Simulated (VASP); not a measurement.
**MgO$_{2}$: a changed input and its effect**

System: MgO$_{2}$ (Pa-3, 12 atoms in the cell).
Method of the first run: Kohn-Sham DFT of a periodic cell, vdW-DF2, VASP PAW PBE potentials, recommended, no spin polarisation (VASP 6.6.1).

The structure derives from a Materials Project entry. 

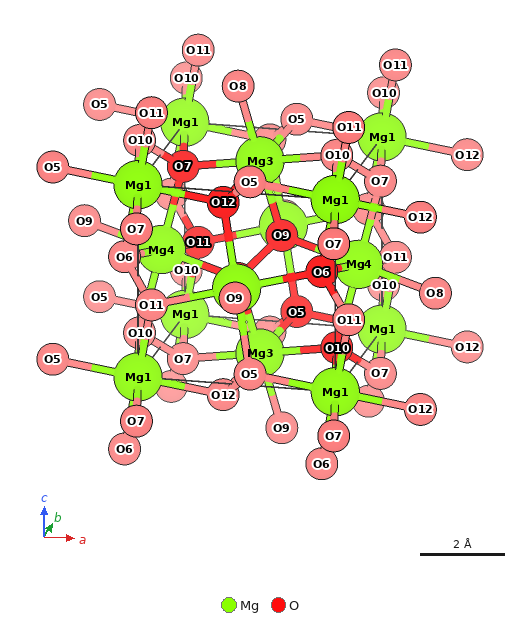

**Figure 1.** The input geometry (ball-and-stick view of the cell of the calculation, seen at an oblique angle; neighbours outside the cell are drawn fainter; atoms are numbered from 1 in the order of the input). Near neighbours in the crystal (not all of them lie inside the picture): Mg has 6 O at 2.07 Å; O has 3 Mg at 2.07 Å and 1 O at 1.50 Å.

**INCAR, the first run**
```
SYSTEM = MgO2
  PREC = Accurate
  ENCUT = 600
  EDIFF = 1E-7
  ISMEAR = -1
  SIGMA = 0.05
  LREAL = .False.
  LASPH = .True.
  NELM = 80
  ALGO = Fast
  ISIF = 3
  LWAVE = .False.
  LCHARG = .False.
  GGA = ML
  LUSE_VDW = .True.
  AGGAC = 0.0
  ZAB_VDW = -1.8867
  IBRION = 2
  NSW = 40
  EDIFFG = -0.02
```

**KPOINTS, the first run**
```
regular mesh
0
Gamma
  6 6 6
  0 0 0
```

**POSCAR, the first run**
```
MgO2
1.0
    4.8286124700      0.0000000000      0.0000000000
    0.0000000000      4.8286124700      0.0000000000
    0.0000000000      0.0000000000      4.8286124700
Mg O
4 8
Direct
    0.0000000000      0.0000000000      0.0000000000
    0.5000000000      0.0000000000      0.5000000000
    0.5000000000      0.5000000000      0.0000000000
    0.0000000000      0.5000000000      0.5000000000
    0.5894244400      0.9105755600      0.0894244400
    0.9105755600      0.0894244400      0.5894244400
    0.0894244400      0.5894244400      0.9105755600
    0.4105755600      0.4105755600      0.4105755600
    0.5894244400      0.5894244400      0.5894244400
    0.9105755600      0.4105755600      0.0894244400
    0.0894244400      0.9105755600      0.4105755600
    0.4105755600      0.0894244400      0.9105755600
```

Command:
```bash
cat potpaw_PBE.64/Mg/POTCAR potpaw_PBE.64/O/POTCAR > POTCAR
mpirun -np 1 vasp_std > vasp.out
```

Hardware: 1 thread of Intel Xeon (Granite Rapids), 64 GiB of memory available, shared host.

**OSZICAR and lines of OUTCAR (the first run)**
```
N       E                     dE             d eps       ncg     rms          rms(c)
DAV:   1     0.403644347957E+03    0.40364E+03   -0.33219E+04  1704   0.169E+03
DAV:   2    -0.313811209248E+02   -0.43503E+03   -0.42687E+03  2208   0.343E+02
DAV:   3    -0.554461551926E+02   -0.24065E+02   -0.23929E+02  1985   0.898E+01
DAV:   4    -0.556589006565E+02   -0.21275E+00   -0.21246E+00  1933   0.905E+00
DAV:   5    -0.556609730012E+02   -0.20723E-02   -0.20716E-02  1933   0.866E-01    0.195E+01
RMM:   6    -0.484522603399E+02    0.72087E+01   -0.22545E+01  1680   0.236E+01    0.783E+00
RMM:   7    -0.482630585276E+02    0.18920E+00   -0.53390E+00  1680   0.105E+01    0.374E+00
[...]
   6 F= -.48449347E+02 E0= -.48449347E+02  d E =-.132072E-03
       N       E                     dE             d eps       ncg     rms          rms(c)
DAV:   1    -0.484495059040E+02   -0.15886E-03   -0.13390E-02  1698   0.748E-01    0.782E-02
RMM:   2    -0.484494139139E+02    0.91990E-04   -0.55618E-04  1680   0.137E-01    0.279E-02
RMM:   3    -0.484494149735E+02   -0.10596E-05   -0.13650E-04  1680   0.622E-02    0.926E-03
RMM:   4    -0.484494142252E+02    0.74832E-06   -0.10921E-05  1680   0.203E-02    0.475E-03
RMM:   5    -0.484494148017E+02   -0.57646E-06   -0.21601E-06  1680   0.100E-02    0.301E-03
RMM:   6    -0.484494144389E+02    0.36274E-06   -0.93938E-07  1671   0.511E-03    0.466E-04
RMM:   7    -0.484494144432E+02   -0.43096E-08   -0.58049E-07  1478   0.376E-03
   7 F= -.48449414E+02 E0= -.48449414E+02  d E =-.199452E-03
[... from OUTCAR:]
  free energy    TOTEN  =       -48.44941444 eV
  energy without entropy =      -48.44941444  energy(sigma->0) =      -48.44941444
 E-fermi :   3.2002     XC(G=0): -10.4958     alpha+bet :-10.7189
  free  energy   TOTEN  =       -48.4494144432 eV
  energy  without entropy=      -48.4494144432  energy(sigma->0) =      -48.44941444
```

For the second run the input was changed thus:
```diff
-  NELM = 80
+  NELM = 100
-  GGA = ML
+  GGA = CX
-  ZAB_VDW = -1.8867
-  EDIFFG = -0.02
+  EDIFFG = -0.005
-regular mesh
+Automatic mesh
```

How does the second run compare with the first run?

The total energies belong to different methods, so their difference says nothing on which is more stable or more accurate. The gap on the mesh goes from 3.48 to 3.87 eV. The volume per atom goes from 9.97 to 9.51 Å³. The SCF takes 57 iterations over all geometry steps against 82.

**OSZICAR and lines of OUTCAR (the second run)**
```
N       E                     dE             d eps       ncg     rms          rms(c)
DAV:   1     0.392159265973E+03    0.39216E+03   -0.33003E+04  1712   0.169E+03
DAV:   2    -0.300759446249E+02   -0.42224E+03   -0.41424E+03  2175   0.336E+02
DAV:   3    -0.536135079268E+02   -0.23538E+02   -0.23402E+02  1988   0.878E+01
DAV:   4    -0.538260587989E+02   -0.21255E+00   -0.21221E+00  1933   0.896E+00
DAV:   5    -0.538281877926E+02   -0.21290E-02   -0.21282E-02  1952   0.860E-01    0.165E+01
RMM:   6    -0.493657315600E+02    0.44625E+01   -0.11478E+01  1680   0.169E+01    0.758E+00
RMM:   7    -0.490748573085E+02    0.29087E+00   -0.31140E+00  1680   0.816E+00    0.330E+00
[...]
       N       E                     dE             d eps       ncg     rms          rms(c)
DAV:   1    -0.490501146516E+02   -0.79340E-03   -0.42814E-02  1734   0.133E+00    0.191E-01
RMM:   2    -0.490494786522E+02    0.63600E-03   -0.24823E-03  1680   0.289E-01    0.610E-02
RMM:   3    -0.490494788081E+02   -0.15590E-06   -0.72981E-04  1680   0.140E-01    0.199E-02
RMM:   4    -0.490494763122E+02    0.24959E-05   -0.10483E-04  1680   0.604E-02    0.139E-02
RMM:   5    -0.490494742553E+02    0.20569E-05   -0.49126E-06  1680   0.145E-02    0.728E-03
RMM:   6    -0.490494733047E+02    0.95067E-06   -0.82233E-06  1680   0.143E-02    0.111E-03
RMM:   7    -0.490494735668E+02   -0.26218E-06   -0.70638E-07  1491   0.456E-03    0.876E-04
RMM:   8    -0.490494735743E+02   -0.74506E-08   -0.12457E-07  1045   0.147E-03
   5 F= -.49049474E+02 E0= -.49049474E+02  d E =-.152191E-02
[... from OUTCAR:]
  free energy    TOTEN  =       -49.04947357 eV
  energy without entropy =      -49.04947357  energy(sigma->0) =      -49.04947357
 E-fermi :   3.8192     XC(G=0): -10.8296     alpha+bet :-11.2412
  free  energy   TOTEN  =       -49.0494735743 eV
  energy  without entropy=      -49.0494735742  energy(sigma->0) =      -49.04947357
```

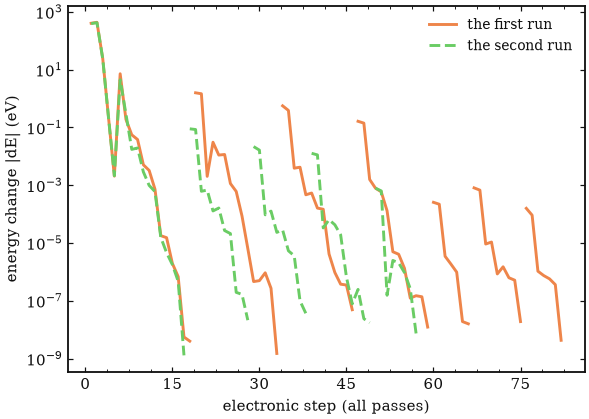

**Figure 2.** Convergence of the two runs: energy change |dE| against the electronic step. A break in a curve parts two SCF passes. The first run takes 82 steps in all, and the second run takes 57.

**The two runs side by side**

```csv
quantity,the first run,the second run
outcome,converged,converged
free energy per atom (eV),−4.0375,−4.0875
gap on the mesh (eV),3.48,3.87
pressure (GPa),−0.02,0.00
volume per atom (Å³),9.97,9.51
largest force (eV/Å),0.001,0.001
SCF iterations,82,57
irreducible k-points,24,24
```

For the first run: The volume changed by more than 5 % on the plane waves of the start, so the result carries a basis error; a second relaxation from the end is advised.

Run times: of two timed runs behind this (inputs of 12 atoms), the shorter took 7.9 min of wall time and the longer 9.7 min, on one MPI rank of Intel Xeon 6975P-C (Granite Rapids). Of these: vdW-DF2 cell relaxation, 9.7 min. The machines were shared, so the times are rough.
